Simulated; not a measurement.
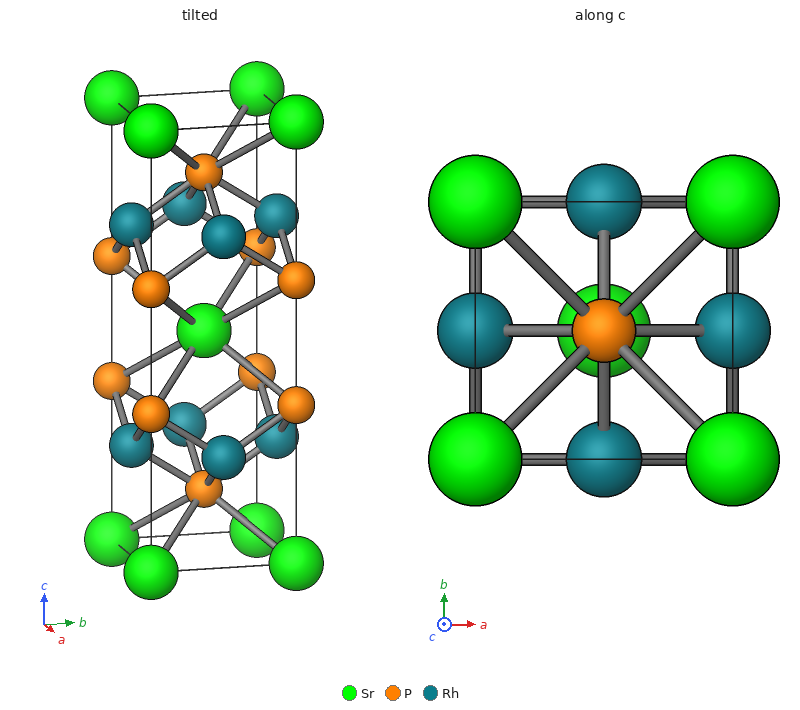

A ball-and-stick rendering, viewed slightly off an axis and along the c axis. Thin lines show the conventional unit cell, with boundary atoms drawn in all their periodic places. Cell: a = 3.96 Å, b = 3.96 Å, c = 11.92 Å, α = 90.00°, β = 90.00°, γ = 90.00°.

The cell started as a structure listed in the Materials Project. Earlier steps of the study may have refined or changed the cell and positions. A calculation with the program used it as input.

Summary of the structure:

Formula: SrP₂Rh₂. The space group is I4/mmm (No. 139); the lattice is body-centred tetragonal. In terms of structure types, this is ThCr₂Si₂ type. It has 10 atoms to the cell (2 Sr, 4 P, 4 Rh). Sr is linked to eight P in a distorted cubic arrangement at about 3.3 Å. P bonds to four Sr and four Rh (about 3.3 Å to Sr, 2.4 Å to Rh). Rh is coordinated by four P in a tetrahedral arrangement at about 2.4 Å. Some metal-metal contacts may not be counted. With all bonds counted the structure is a three-dimensional framework. Leaving out the bonds to Sr, what remains is PRh layers parallel to (001).

Results below were computed with DFT PBE, scalar-relativistic, plane waves, PAW; the settings were cutoff 420 eV, k-points about 0.19 Å⁻¹ apart, Gaussian smearing of 0.1 eV, no spin polarisation.

What does the calculation say: metal or gapped?

No gap: in this calculation bands cross the Fermi level.

What charge does Bader's analysis assign to each element?

Sr +1.38 e; P -0.48 e; Rh -0.21 e.

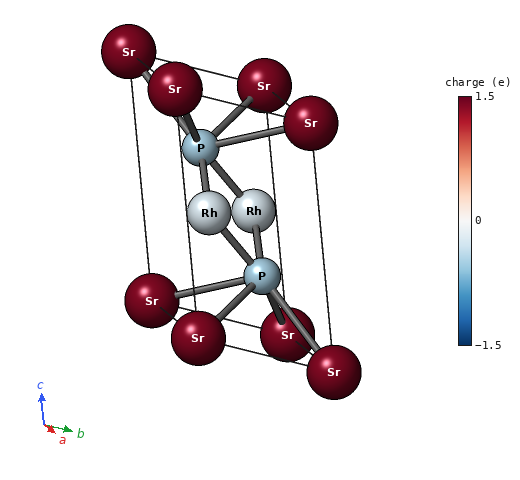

The atoms coloured by those charges. The run's cell of 5 atoms is drawn in a reduced setting, so axes and origin can differ from the first picture.

Has the structure come to rest?

Yes. All forces vanish to within 0.01 eV/Å. The pressure is 0.0 GPa, close to zero.

The PBE single point behind this (5 atoms in its input) took 2 min (wall time) on one thread (processor not recorded). The program was a development build.
